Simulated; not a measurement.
# MgCO3 (Magnesite): levels at named points, part 2 of 3

Aim: the gap, band edges and levels at named points of MgCO3 (Magnesite).

DFT PBE, scalar-relativistic, plane waves, PAW.

### Step 3. The relaxation

Input file input.yaml:

```yaml
crystal:
  lattice:
    - [2.3165, 1.3374318986, 5.0053333333]
    - [-2.3165, 1.3374318986, 5.0053333333]
    - [0.0, -2.6748637972, 5.0053333333]
  atoms:
    - { symbol: Mg, position: [0.0, 0.0, 0.0] }
    - { symbol: Mg, position: [0.5, 0.5, 0.5] }
    - { symbol: C, position: [0.25, 0.25, 0.25] }
    - { symbol: C, position: [0.75, 0.75, 0.75] }
    - { symbol: O, position: [0.5276, 0.9724, 0.25] }
    - { symbol: O, position: [0.25, 0.5276, 0.9724] }
    - { symbol: O, position: [0.9724, 0.25, 0.5276] }
    - { symbol: O, position: [0.4724, 0.0276, 0.75] }
    - { symbol: O, position: [0.75, 0.4724, 0.0276] }
    - { symbol: O, position: [0.0276, 0.75, 0.4724] }
basis:
  ecutwfc: 420
kpoints:
  mp_grid: { grid: [6, 6, 6] }
hamiltonian:
  xc: pbe
scf:
  occupations: { method: gaussian, width: 0.02 }
output:
  forces: true
  stress: true
  eigenvalues: true
  write_density: true
  write_potential: true
  elf: true
  volumetric_format: npy
relax:
  adjacent_minimum: "off"
  f_tol: 0.005
  max_steps: 80
  cell: { stress_tol: 0.05 }
```

Started as:

```bash
$ dft run input.yaml --threads 2 --pin off --max-ram 5120MiB --backend cpu --events-out ev --progress --plain --runs-dir out
```

The program printed:

```text
Warning: RAYON_NUM_THREADS=2 ignored (pool sized by the plan → 2); use --threads N
Engine: dft, x86_64-unknown-linux-gnu
Pseudopotentials: kind: paw
Pseudopotential: Mg, paw, valence charge 10, recommended cutoff 420 eV (normal), Mg.paw
Pseudopotential: C, paw, valence charge 4, recommended cutoff 420 eV (normal), C.paw
Pseudopotential: O, paw, valence charge 6, recommended cutoff 420 eV (normal), O.paw
Functional definition: PBE
  parameter kappa = 0.804
  parameter beta = 0.06672455060314922
  exchange = pbe_x(kappa = kappa, mu = beta*pi^2/3)
  correlation = pbe_c(beta = beta)
Crystal: 10 atoms, lattice volume = 93.044 Å³
Basis set: ecut = 420 eV, 1865 PW (Γ), exchange–correlation on 80×80×80 points (8 copies of the dense FFT grid, shifted against one another)
Bands: 42, of which v1, the nominal top of the filled ones, is band 32 counted from 1 (31 counted from 0)
Symmetry: 12 space group operations
Space group: R-3c (ITA 167), of the structure as read, at distance tolerance 4.5e-5 Å
k-points: 32 of 216
Non-local potential: Mg, projectors of the file, l = 0: 3, l = 1: 2, l = 2: 1
Non-local potential: C, projectors of the file, l = 0: 2, l = 1: 2, l = 2: 1
Non-local potential: O, projectors of the file, l = 0: 2, l = 1: 2, l = 2: 1
PAW form: soft (Blöchl's): semilocal exchange-correlation on the pseudo side does not see the compensation charge
PAW one-centre angular grid: Mg, 110 points (default); XC on 64 Gauss nodes
PAW one-centre angular grid: C, 110 points (default); XC on 64 Gauss nodes
PAW one-centre angular grid: O, 110 points (default); XC on 64 Gauss nodes
Initial density: superposition of atomic densities (neutral atoms: chi_scale 0, normalization atom), corrected by the library's trained network
Initial wavefunctions: pseudopotential atomic-orbital guess
Functional: x = pbe(κ = 0.804, μ = 0.2195149727645171), c = pbe(β = 0.06672455060314922)
SCF iter   1: F=—  HF=-7759.571018 eV  |F-HF|=—  |Δ(HF+E_count)|=         —  Δρ=1.31e-3  dr2=2.29e-4  ethr=1.77e-3  ⟨swp⟩=6.8  Hψ=5991  notcnv=0
preconditioner: auto → Resta (q_TF=auto, 2.563 Å⁻¹)  ε∞=3.2  [insulator: Δε(μ)=5.095 eV  Ē_g=17.910 eV  σ=0.020 eV  W_gap=1.00  n_scr=22 (ndim 8)  ℏωp=26.7 eV  f_vac=0.004  D(μ)=0.00/eV (n_scr^D=0)  ε∞_Penn≈3.2]
SCF iter   2: F=—  HF=-7759.572343 eV  |F-HF|=—  |Δ(HF+E_count)|=   1.33e-3  Δρ=7.15e-4  dr2=7.98e-5  ethr=3.58e-7  ⟨swp⟩=3.0  Hψ=3495  notcnv=0  defer=115
SCF iter   3: F=—  HF=-7759.573003 eV  |F-HF|=—  |Δ(HF+E_count)|=   6.60e-4  Δρ=3.33e-4  dr2=1.62e-5  ethr=1.25e-7  ⟨swp⟩=2.0  Hψ=2180  notcnv=0  defer=115
SCF iter   4: F=—  HF=-7759.573194 eV  |F-HF|=—  |Δ(HF+E_count)|=   1.91e-4  Δρ=9.86e-5  dr2=3.33e-6  ethr=2.52e-8  ⟨swp⟩=2.0  Hψ=2156  notcnv=0  defer=115
SCF iter   5: F=—  HF=-7759.573204 eV  |F-HF|=—  |Δ(HF+E_count)|=   1.02e-5  Δρ=2.62e-5  dr2=3.00e-7  ethr=5.20e-9  ⟨swp⟩=2.0  Hψ=1991  notcnv=0  defer=115
SCF iter   6: F=-7759.573204 eV  HF=-7759.573204 eV  |F-HF|=3.31e-9  |Δ(HF+E_count)|=   9.92e-8  Δρ=6.55e-6  dr2=1.94e-8  ethr=1.56e-10  ⟨swp⟩=15.8  Hψ=10206  notcnv=0
SCF 1 converged in 6 iterations: F = -7759.573204 eV  dr2 = 1.94e-8
relax step   1: F+E_penalty+E_count = -7759.57320437 eV  Δ(F+E_penalty+E_count) = +0.000e0 eV  max|allowed force component| = 2.925e-1 eV/Å  Δτ_max = 0.0000 Å  P = +5.241 GPa  Ω = 93.044 Å³  (6 SCF iters, dr2 threshold 1.00e-7 eV, accepted)
Crystal: 10 atoms, lattice volume = 94.731 Å³
Basis set: ecut = 420 eV, 1877 PW (Γ), exchange–correlation on 80×80×80 points (8 copies of the dense FFT grid, shifted against one another)
Initial density: handed on by an earlier stage of this run
Initial wavefunctions: those handed on with the density
iter 1 solved again at ethr=1.06e-5 eV; its pass at ethr=3.10e-3 eV (dr2=6.80e-3 eV) is discarded
SCF iter   1: F=—  HF=-7759.602550 eV  |F-HF|=—  |Δ(HF+E_count)|=         —  Δρ=2.85e-3  dr2=6.64e-3  ethr=1.06e-5  ⟨swp⟩=3.2  Hψ=5816  notcnv=0
preconditioner: auto → Resta (q_TF=auto, 2.556 Å⁻¹)  ε∞=3.2  [insulator: Δε(μ)=5.035 eV  Ē_g=17.727 eV  σ=0.020 eV  W_gap=1.00  n_scr=22 (ndim 8)  ℏωp=26.4 eV  f_vac=0.007  D(μ)=0.00/eV (n_scr^D=0)  ε∞_Penn≈3.2]
SCF iter   2: F=—  HF=-7759.600637 eV  |F-HF|=—  |Δ(HF+E_count)|=   1.91e-3  Δρ=1.23e-3  dr2=1.30e-3  ethr=1.04e-5  ⟨swp⟩=2.0  Hψ=2240  notcnv=0
SCF iter   3: F=—  HF=-7759.600329 eV  |F-HF|=—  |Δ(HF+E_count)|=   3.08e-4  Δρ=4.90e-4  dr2=2.96e-4  ethr=2.03e-6  ⟨swp⟩=2.2  Hψ=2151  notcnv=0
SCF iter   4: F=—  HF=-7759.600291 eV  |F-HF|=—  |Δ(HF+E_count)|=   3.84e-5  Δρ=1.08e-4  dr2=1.01e-5  ethr=4.63e-7  ⟨swp⟩=2.4  Hψ=2058  notcnv=0
SCF iter   5: F=-7759.600296 eV  HF=-7759.600296 eV  |F-HF|=6.30e-7  |Δ(HF+E_count)|=   5.01e-6  Δρ=3.36e-5  dr2=5.74e-7  ethr=1.56e-9  ⟨swp⟩=11.4  Hψ=11535  notcnv=0
SCF 2 converged in 5 iterations: F = -7759.600296 eV  dr2 = 5.74e-7
relax step   2: F+E_penalty+E_count = -7759.60029631 eV  Δ(F+E_penalty+E_count) = -2.709e-2 eV  max|allowed force component| = 5.196e-2 eV/Å  Δτ_max = 0.0027 Å  P = +2.051 GPa  Ω = 94.731 Å³  energy of the carried Pulay correction = -8.683e-3 eV  (5 SCF iters, dr2 threshold 1.00e-6 eV, accepted)
Crystal: 10 atoms, lattice volume = 96.134 Å³
Basis set: ecut = 420 eV, 1901 PW (Γ), exchange–correlation on 80×80×80 points (8 copies of the dense FFT grid, shifted against one another)
iter 1 solved again at ethr=5.91e-6 eV; its pass at ethr=3.10e-3 eV (dr2=3.78e-3 eV) is discarded
SCF iter   1: F=—  HF=-7759.602915 eV  |F-HF|=—  |Δ(HF+E_count)|=         —  Δρ=2.00e-3  dr2=3.68e-3  ethr=5.91e-6  ⟨swp⟩=2.4  Hψ=5830  notcnv=0
preconditioner: auto → Resta (q_TF=auto, 2.549 Å⁻¹)  ε∞=3.2  [insulator: Δε(μ)=5.019 eV  Ē_g=17.603 eV  σ=0.020 eV  W_gap=1.00  n_scr=22 (ndim 8)  ℏωp=26.2 eV  f_vac=0.009  D(μ)=0.00/eV (n_scr^D=0)  ε∞_Penn≈3.2]
SCF iter   2: F=—  HF=-7759.601887 eV  |F-HF|=—  |Δ(HF+E_count)|=   1.03e-3  Δρ=9.46e-4  dr2=8.16e-4  ethr=5.74e-6  ⟨swp⟩=2.0  Hψ=2238  notcnv=0
SCF iter   3: F=—  HF=-7759.601716 eV  |F-HF|=—  |Δ(HF+E_count)|=   1.71e-4  Δρ=3.68e-4  dr2=1.74e-4  ethr=1.27e-6  ⟨swp⟩=2.1  Hψ=2292  notcnv=0
SCF iter   4: F=—  HF=-7759.601689 eV  |F-HF|=—  |Δ(HF+E_count)|=   2.63e-5  Δρ=8.48e-5  dr2=5.70e-6  ethr=2.71e-7  ⟨swp⟩=2.0  Hψ=1873  notcnv=0
SCF iter   5: F=-7759.601693 eV  HF=-7759.601693 eV  |F-HF|=3.97e-7  |Δ(HF+E_count)|=   3.26e-6  Δρ=2.60e-5  dr2=3.39e-7  ethr=1.56e-9  ⟨swp⟩=14.2  Hψ=12832  notcnv=0
SCF 3 converged in 5 iterations: F = -7759.601693 eV  dr2 = 3.39e-7
relax step   3: F+E_penalty+E_count = -7759.60169304 eV  Δ(F+E_penalty+E_count) = -1.397e-3 eV  max|allowed force component| = 2.044e-3 eV/Å  Δτ_max = 0.0037 Å  P = +0.078 GPa  Ω = 96.134 Å³  energy of the carried Pulay correction = -1.579e-2 eV  (5 SCF iters, dr2 threshold 1.00e-6 eV, accepted)
[... 9 lines left out ...]
relax step   4: F+E_penalty+E_count = -7759.60147050 eV  Δ(F+E_penalty+E_count) = +2.225e-4 eV  max|allowed force component| = 1.182e-3 eV/Å  Δτ_max = 0.0005 Å  P = -0.002 GPa  Ω = 96.184 Å³  energy of the carried Pulay correction = -1.604e-2 eV  (5 SCF iters, dr2 threshold 3.12e-8 eV, accepted)
[... 10 lines left out ...]
relax step   5: F+E_penalty+E_count = -7759.62063464 eV  Δ(F+E_penalty+E_count) = -1.916e-2 eV  max|allowed force component| = 3.146e-3 eV/Å  Δτ_max = 0.0000 Å  P = +0.338 GPa  Ω = 96.184 Å³  stress off target by 4.84e-1 GPa  SCF on the basis re-selected at this cell (its energy is not comparable with the rows above)  (6 SCF iters)
[... 9 lines left out ...]
relax step   6: F+E_penalty+E_count = -7759.61922647 eV  Δ(F+E_penalty+E_count) = +1.408e-3 eV  max|allowed force component| = 3.254e-3 eV/Å  Δτ_max = 0.0003 Å  P = +0.018 GPa  Ω = 96.528 Å³  energy of the carried Pulay correction = -1.886e-3 eV  (4 SCF iters, dr2 threshold 5.85e-7 eV, accepted)
iter 1 solved again at ethr=4.35e-8 eV; its pass at ethr=3.10e-3 eV (dr2=2.78e-5 eV) is discarded
SCF iter   1: F=—  HF=-7759.620920 eV  |F-HF|=—  |Δ(HF+E_count)|=         —  Δρ=9.06e-5  dr2=6.25e-7  ethr=4.35e-8  ⟨swp⟩=4.1  Hψ=10271  notcnv=0
preconditioner: auto → Resta (q_TF=auto, 2.548 Å⁻¹)  ε∞=3.2  [insulator: Δε(μ)=5.028 eV  Ē_g=17.570 eV  σ=0.020 eV  W_gap=1.00  n_scr=22 (ndim 8)  ℏωp=26.2 eV  f_vac=0.008  D(μ)=0.00/eV (n_scr^D=0)  ε∞_Penn≈3.2]
SCF iter   2: F=—  HF=-7759.620998 eV  |F-HF|=—  |Δ(HF+E_count)|=   7.79e-5  Δρ=4.56e-5  dr2=1.99e-7  ethr=9.76e-10  ⟨swp⟩=2.0  Hψ=1882  notcnv=0
SCF iter   3: F=—  HF=-7759.621020 eV  |F-HF|=—  |Δ(HF+E_count)|=   2.19e-5  Δρ=9.36e-6  dr2=3.82e-8  ethr=3.11e-10  ⟨swp⟩=2.0  Hψ=1938  notcnv=0
SCF iter   4: F=—  HF=-7759.621020 eV  |F-HF|=—  |Δ(HF+E_count)|=   3.82e-7  Δρ=2.44e-6  dr2=3.17e-9  ethr=5.97e-11  ⟨swp⟩=2.0  Hψ=1986  notcnv=0
SCF iter   5: F=—  HF=-7759.621020 eV  |F-HF|=—  |Δ(HF+E_count)|=   4.92e-8  Δρ=5.72e-7  dr2=1.22e-10  ethr=4.95e-12  ⟨swp⟩=2.1  Hψ=2075  notcnv=0
SCF iter   6: F=-7759.621020 eV  HF=-7759.621020 eV  |F-HF|=9.09e-13  |Δ(HF+E_count)|=   2.54e-9  Δρ=4.58e-8  dr2=1.04e-12  ethr=1.00e-12  ⟨swp⟩=6.9  Hψ=6439  notcnv=0
SCF 7 converged in 6 iterations: F = -7759.621020 eV  dr2 = 1.04e-12
relax step   7: F+E_penalty+E_count = -7759.62102046 eV  Δ(F+E_penalty+E_count) = -1.794e-3 eV  max|allowed force component| = 3.111e-3 eV/Å  Δτ_max = 0.0000 Å  P = +0.037 GPa  Ω = 96.528 Å³  stress off target by 4.42e-2 GPa  SCF on the basis re-selected at this cell (its energy is not comparable with the rows above)  (6 SCF iters)
basis re-selected at this cell: Δ(F+E_penalty+E_count) = -1.794e-3 eV, ΔP = +0.018 GPa vs the last step (what re-selecting the basis moved, of the pressure what is left beyond the Pulay correction that the steps carried, after the strain that the cell walked since its last selection, with what the two solves' SCF thresholds leave and, on support functions, any second-order correction that the steps lacked; it is no measure of the basis error at this ecutwfc). This SCF's stress stands 4.42e-2 GPa from its target on what of the cell is left free (relax.cell.stress_tol is 5.00e-2 GPa) and its largest allowed force component is 3.11e-3 eV/Å (relax.f_tol is 5.00e-3 eV/Å): within both
SCF converged after 6 iterations
Free energy (F): -7759.621020 eV
Harris-Foulkes:  -7759.621020 eV  (|F-HF|=9.09e-13)
Internal energy: -7759.621020 eV  (E = F + TS)
E sigma→0 (E₀):  -7759.621020 eV
Fermi energy:    7.623623 eV
--- Per-component energies (eV) ---
  E_band       = -807.200032
  E_kinetic    = 1392.800583
  E_local      = -5401.355657  (includes V_loc(G=0)·N_el)
  E_nonlocal   = 532.859378
  E_hartree    = 1856.958486
  E_xc         = -596.092367
  E_vxc        = -757.768221  (∫ρ·V_xc dr)
  E_paw        = -1734.990944  (= ΣΔE_a)
  E_vpaw       = -287.668091  (= ΣTr[D̂ρ^β])
  E_aug_tail   = 0.014984  (compensation charges beyond the density's cutoff)
  E_ewald      = -3809.815484
  E_smearing   = -0.000000  (= −TS)
  E_closure    = 0.000000  (closes the sum)
  Σ components = -7759.621020   (vs F -7759.621020, Δ=0.00e0)
--- Forces (eV/Å), atoms counted from 1 ---
  atom   1  Mg     0.00000000    -0.00000000     0.00000000
  atom   2  Mg     0.00000000     0.00000000     0.00000000
  atom   3  C     -0.00000000    -0.00000000    -0.00000000
  atom   4  C      0.00000000     0.00000000     0.00000000
  atom   5  O      0.00311117    -0.00000000    -0.00000000
  atom   6  O     -0.00155559     0.00269435     0.00000000
  atom   7  O     -0.00155559    -0.00269435     0.00000000
  atom   8  O     -0.00311117     0.00000000     0.00000000
  atom   9  O      0.00155559    -0.00269435    -0.00000000
  atom  10  O      0.00155559     0.00269435    -0.00000000
  max |Σ_I F_I| component: 3.25e-18 eV/Å
--- Stress (GPa, compression-positive) ---
        0.032685      -0.000000      -0.000000
       -0.000000       0.032685       0.000000
       -0.000000       0.000000       0.044242
  P = ⅓ Tr σ = 0.0365 GPa (0.365 kbar)
--- Band table (eV; the first three rows and the last of 32) ---
  k-point 0: bands = ["-67.8136", "-67.8133", "-34.5838", "-34.5838", "-34.5808", "-34.5808", "-34.5513", "-34.5451", "-16.7462", "-16.2509", "-13.3214", "-13.3214", "-13.1622", "-13.1622", "-3.2190", "-3.0704", "-1.7147", "-1.2223", "-1.2223", "-0.8653", "-0.8653", "0.6605", "3.2772", "3.2772", "3.3162", "3.3162", "3.5097", "3.7179", "3.7179", "4.2581", "4.6582", "4.6582", "10.5117", "10.8729", "11.1009", "15.5514", "17.4655", "17.4655", "17.4986", "17.5931", "18.0555", "18.0555"]
  k-point 1: bands = ["-67.8136", "-67.8133", "-34.5837", "-34.5837", "-34.5811", "-34.5810", "-34.5509", "-34.5455", "-16.6880", "-16.2570", "-13.3565", "-13.3246", "-13.2244", "-13.1903", "-3.0766", "-2.9516", "-1.5816", "-1.2513", "-1.1107", "-0.9356", "-0.7674", "0.5477", "2.9170", "2.9555", "3.4098", "3.4166", "3.4535", "3.5784", "3.8452", "4.4323", "4.4870", "4.6176", "10.5567", "10.8818", "11.5971", "15.8853", "16.6019", "16.6470", "16.9351", "17.7074", "17.7775", "18.0312"]
  k-point 2: bands = ["-67.8136", "-67.8134", "-34.5833", "-34.5832", "-34.5818", "-34.5816", "-34.5497", "-34.5466", "-16.5438", "-16.2922", "-13.4257", "-13.3572", "-13.3223", "-13.2507", "-2.7707", "-2.6974", "-1.3950", "-1.0693", "-1.0279", "-0.8633", "-0.5980", "0.1845", "2.3527", "2.4872", "2.9700", "3.1856", "3.5396", "3.5712", "4.0864", "4.1442", "4.7576", "4.8641", "10.7143", "10.8936", "12.6873", "15.2843", "15.8329", "15.9866", "16.5910", "17.2988", "17.5204", "17.6187"]
  k-point 31: bands = ["-67.8135", "-67.8135", "-34.5823", "-34.5823", "-34.5823", "-34.5823", "-34.5482", "-34.5482", "-16.5054", "-16.5054", "-13.2436", "-13.2436", "-13.2436", "-13.2436", "-3.2955", "-3.2955", "-1.0132", "-1.0132", "-1.0132", "-1.0132", "-0.3628", "-0.3628", "3.2581", "3.2581", "3.2581", "3.2581", "3.8620", "3.8620", "4.1453", "4.1453", "4.1453", "4.1453", "10.2280", "10.2280", "13.4160", "13.4160", "17.3165", "17.3165", "17.3165", "17.3165", "17.3967", "17.3967"]
--- Relaxed structure (5 steps of the walk, 5 accepted, 2 SCFs on fresh bases) ---
  F+E_penalty+E_count = -7759.62102046 eV   max|allowed force component| = 3.111e-3 eV/Å   (the final SCF, on the basis selected at the relaxed cell)
  cell:  # Å, volume = 96.5285 Å³
    - [2.343471433070519, 1.3530038627214624, 5.0739410683736095]
    - [-2.343471433070519, 1.3530038627214624, 5.0739410683736095]
    - [-2.410172021490714e-34, -2.7060077254429244, 5.0739410683736095]
  atoms:
    - { symbol: Mg, position: [-8.56562784296753e-21, -3.1967358308680516e-20, 4.053298615164754e-20] }
    - { symbol: Mg, position: [0.49999999999999994, 0.49999999999999994, 0.5] }
    - { symbol: C, position: [0.24999999999999997, 0.24999999999999997, 0.25] }
    - { symbol: C, position: [0.7499999999999999, 0.7499999999999999, 0.75] }
    - { symbol: O, position: [0.5260305222714525, 0.9739694777285473, 0.25] }
    - { symbol: O, position: [0.24999999999999994, 0.5260305222714525, 0.9739694777285477] }
    - { symbol: O, position: [0.9739694777285474, 0.25, 0.5260305222714527] }
    - { symbol: O, position: [0.47396947772854725, 0.026030522271452583, 0.75] }
    - { symbol: O, position: [0.75, 0.4739694777285474, 0.02603052227145264] }
    - { symbol: O, position: [0.02603052227145264, 0.7499999999999999, 0.4739694777285474] }
```

Wall time 98 s (2 threads of AMD EPYC (Zen 3), shared host); peak memory 0.47 GiB.

Step by step:

| step | energy from step 1 (eV/cell) | largest force component (eV/Å) | pressure (GPa) | volume (Å³) |
| --- | --- | --- | --- | --- |
| 1 | 0.0000 | 0.2925 | 5.24 | 93.04 |
| 2 | -0.0271 | 0.0520 | 2.05 | 94.73 |
| 3 | -0.0285 | 0.0020 | 0.08 | 96.13 |
| 4 | -0.0283 | 0.0012 | 0.00 | 96.18 |
| 5 | -0.0474 | 0.0031 | 0.34 | 96.18 |
| 6 | -0.0460 | 0.0033 | 0.02 | 96.53 |
| 7 | -0.0478 | 0.0031 | 0.04 | 96.53 |

Step 1 is the start. Steps 5, 7 each repeat the geometry before them on a plane-wave basis chosen anew, so the energy can jump there without any move.

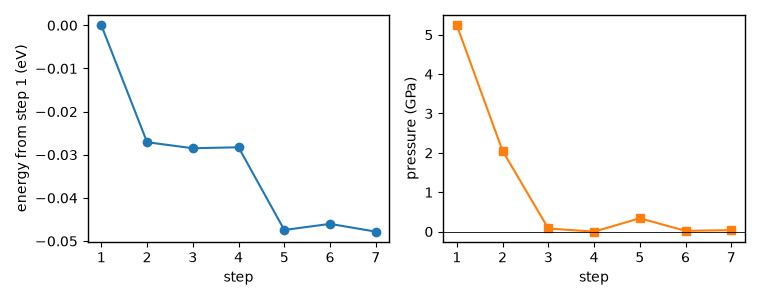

Energy and pressure along the relaxation.

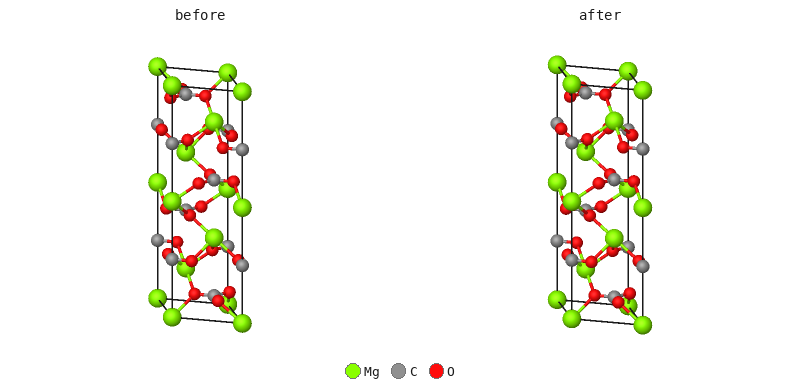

Before and after, at one scale.

Lengths and angles in the start's conventional setting:

|  | before | after | change |
| --- | --- | --- | --- |
| a (Å) | 4.633 | 4.687 | +1.2 % |
| b (Å) | 4.633 | 4.687 | +1.2 % |
| c (Å) | 15.016 | 15.222 | +1.4 % |
| volume (Å³/atom) | 9.30 | 9.65 | +3.7 % |
| shortest distance (Å) | 1.286 | 1.294 | +0.6 % |
| space group (0.01 Å) | R-3c | R-3c | same |

Forces and stress were held to the start's 12 operations: a distortion of lower symmetry was not tested.

Axes a, b and c in the maps are those of this run's conventional cell (a, b, c = 4.687, 4.687, 15.222 Å).

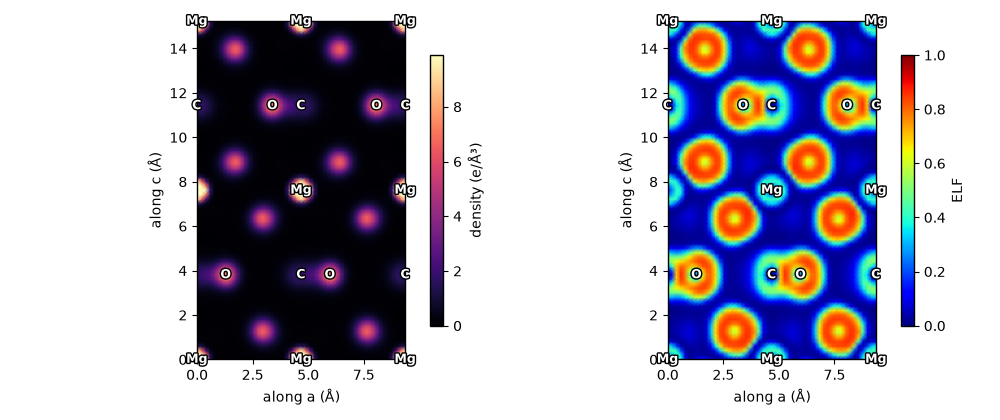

Density (left) and ELF (right) in a lattice plane of the grid's cell (edges 4.69 and 15.22 Å, at 0.000 of the third edge), which holds Mg and C and O. Only atoms in the plane are labelled; the density scale stops at 9.89 e/Å³. Both are smooth fields of the valence electrons: close to the nuclei they are not physical.

The highest ELF values outside the cores: 0.89 beside O, off the lines to its neighbours, 0.6 Å from O; 0.89 in the shell around O, 0.6 Å from O; 0.89 on the O–Mg line, 0.7 Å from O.

### Step 4. Band edges over the whole zone

Input file input.yaml:

```yaml
crystal:
  lattice:
    - [2.3434714331, 1.3530038627, 5.0739410684]
    - [-2.3434714331, 1.3530038627, 5.0739410684]
    - [0.0, -2.7060077254, 5.0739410684]
  atoms:
    - { symbol: Mg, position: [0.0, 0.0, 0.0] }
    - { symbol: Mg, position: [0.5, 0.5, 0.5] }
    - { symbol: C, position: [0.25, 0.25, 0.25] }
    - { symbol: C, position: [0.75, 0.75, 0.75] }
    - { symbol: O, position: [0.5260305223, 0.9739694777, 0.25] }
    - { symbol: O, position: [0.25, 0.5260305223, 0.9739694777] }
    - { symbol: O, position: [0.9739694777, 0.25, 0.5260305223] }
    - { symbol: O, position: [0.4739694777, 0.0260305223, 0.75] }
    - { symbol: O, position: [0.75, 0.4739694777, 0.0260305223] }
    - { symbol: O, position: [0.0260305223, 0.75, 0.4739694777] }
basis:
  ecutwfc: 420
kpoints:
  mp_grid: { grid: [6, 6, 6] }
  band_path: { path: [VBM, CBM], npoints: 2 }
hamiltonian:
  xc: pbe
scf:
  occupations: { method: gaussian, width: 0.02 }
output:
  forces: true
  stress: true
  eigenvalues: true
```

Started as:

```bash
$ dft run input.yaml --threads 2 --pin off --max-ram 5120MiB --backend cpu --events-out ev --progress --plain --runs-dir out
```

The program printed, shortened:

```text
Warning: RAYON_NUM_THREADS=2 ignored (pool sized by the plan → 2); use --threads N
[...]
[... 5 set-up lines as earlier in the session ...]
[...]
Crystal: 10 atoms, lattice volume = 96.528 Å³
[...]
  atom   5  O      0.00310714     0.00000000     0.00000000
  atom   6  O     -0.00155357     0.00269086     0.00000000
  atom   7  O     -0.00155357    -0.00269086    -0.00000000
  atom   8  O     -0.00310714     0.00000000    -0.00000000
[...]
--- Stress (GPa, compression-positive) ---
        0.032702      -0.000000      -0.000000
       -0.000000       0.032702       0.000000
        0.000000       0.000000       0.044377
  P = ⅓ Tr σ = 0.0366 GPa (0.366 kbar)
--- Band table (eV; the first three rows and the last of 32) ---
[...]
```

It took 43 s on 2 threads of AMD EPYC (Zen 3), shared host; peak memory 0.45 GiB.

(Continued in part 3 of 3.)
